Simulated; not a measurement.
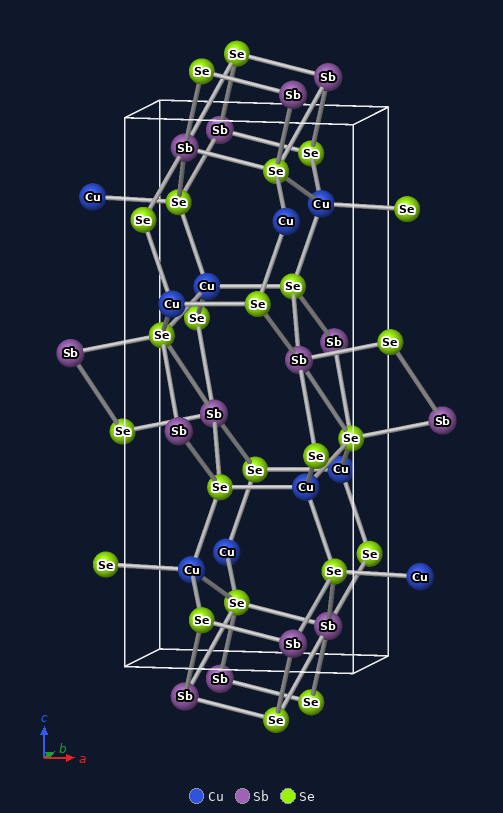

The crystal in a ball-and-stick representation, seen slightly off an axis. Lines trace the edges of the conventional unit cell. Atoms just outside the outline that bond to atoms inside are added.

CuSbSe$_{2}$, space group Pnma (No. 62), a = 6.347 Å, b = 3.972 Å, c = 14.912 Å, α = 90.00°, β = 90.00°, γ = 90.00°. The structure comes from a structure listed in the Materials Project. Earlier steps of the study may have refined or changed the cell and positions. A calculation with the program used it as input.

This one geometry was computed with an electronic-structure code (DFT, plane waves, PAW) at five levels of theory: r2SCAN, HSE06, PBE with spin-orbit coupling, PBE and PBE0.

Which level gives the highest pressure at this volume, and what does that say about its equilibrium volume?

Answer. Highest: PBE with spin-orbit coupling (2.8 GPa) and PBE (2.7 GPa), which points to the largest equilibrium volume. Lowest, with the smallest volume: r2SCAN (1.0 GPa), HSE06 (0.9 GPa) and PBE0 (0.8 GPa). Levels within 0.5 GPa of each other can't be told apart.

How does the band gap change with the level of theory?

Answer. PBE with spin-orbit coupling: a gap of 0.48 eV, indirect; PBE: a gap of 0.52 eV, indirect; r2SCAN: a gap of 0.72 eV, indirect; HSE06: a gap of 1.20 eV, indirect; PBE0: a gap of 1.83 eV, indirect.

Collect the results in a table.

Answer.
| level | cutoff (eV) | k-mesh of the run's cell | gap (eV) | pressure (GPa) |
| --- | --- | --- | --- | --- |
| r2SCAN | 500 | 4×6×2 | 0.72 | 1.0 |
| HSE06 | 420 | 2×4×2 | 1.20 | 0.9 |
| PBE with spin-orbit coupling | 420 | 4×6×2 | 0.48 | 2.8 |
| PBE | 420 | 4×6×2 | 0.52 | 2.7 |
| PBE0 | 420 | 2×4×2 | 1.83 | 0.8 |

Gaps are taken on the k-mesh, the band path or extra points of each run.

Timing: 5 timed runs behind this (inputs of 16 atoms) took 12 s to 6.3 min of wall time each (median 26 s), on one NVIDIA H100 GPU, with 2 threads of AMD EPYC 7R13 (Zen 3). Of these: r2SCAN single point, 12 s; PBE band structure, 15 s; HSE06 single point, 3.8 min; PBE0 single point, 6.3 min. This isn't a like-for-like benchmark. The hosts were shared, and the program was a development build.
